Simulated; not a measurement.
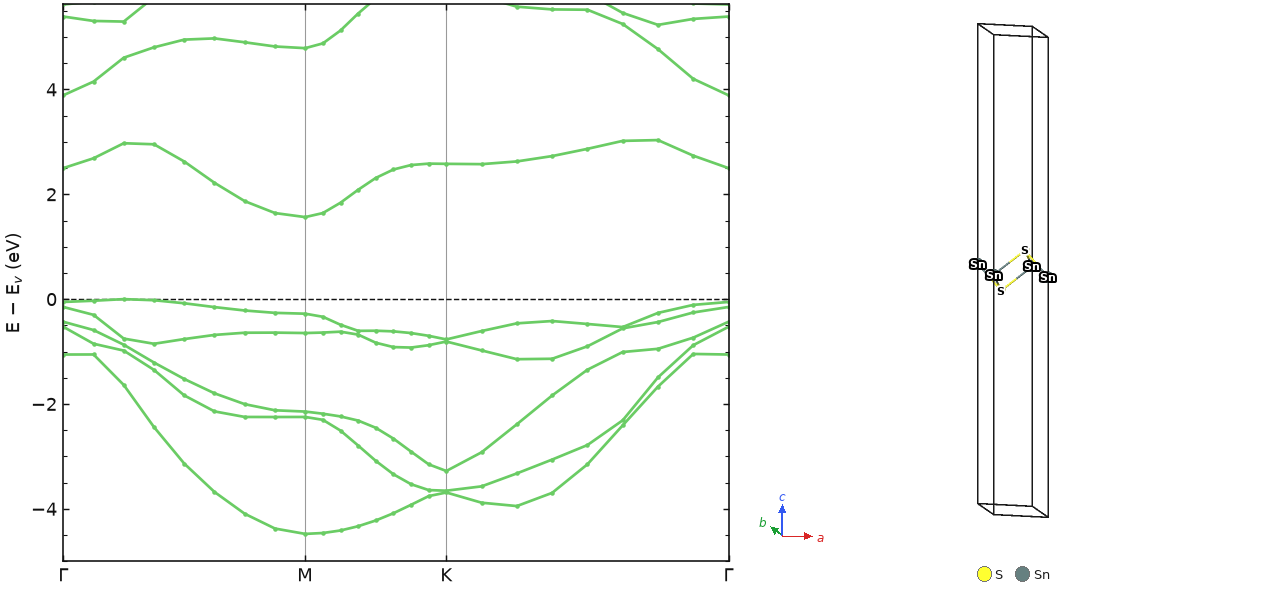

Band structure, beside the structure. Energies are counted from the top of the valence band.

Calculation on SnS2 (slab), 3 atoms in the cell, strain along y −0.020, atoms relaxed.

Level of theory: DFT PBE+D3(BJ), scalar-relativistic, plane waves, PAW, no spin polarisation, 9×9×1 k mesh, 420 eV cutoff, Gaussian smearing of 0.02 eV.

What does the band structure say about the gap?

Answer. The bands leave a gap. The gap along this path is 1.56 eV and indirect, from the valence-band top between Γ and M to the conduction-band bottom at M; the smallest direct gap is 1.84 eV, at M. Points of the k mesh off the path narrow it to 1.48 eV.

How much do the top valence band and the lowest conduction band disperse along the path?

Answer. The top valence band spans 0.8 eV and the lowest conduction band 1.5 eV.

The PBE+D3(BJ) relaxation behind this (3 atoms in its input) took 73 s of wall time on one thread (processor not recorded). The program was a development build.
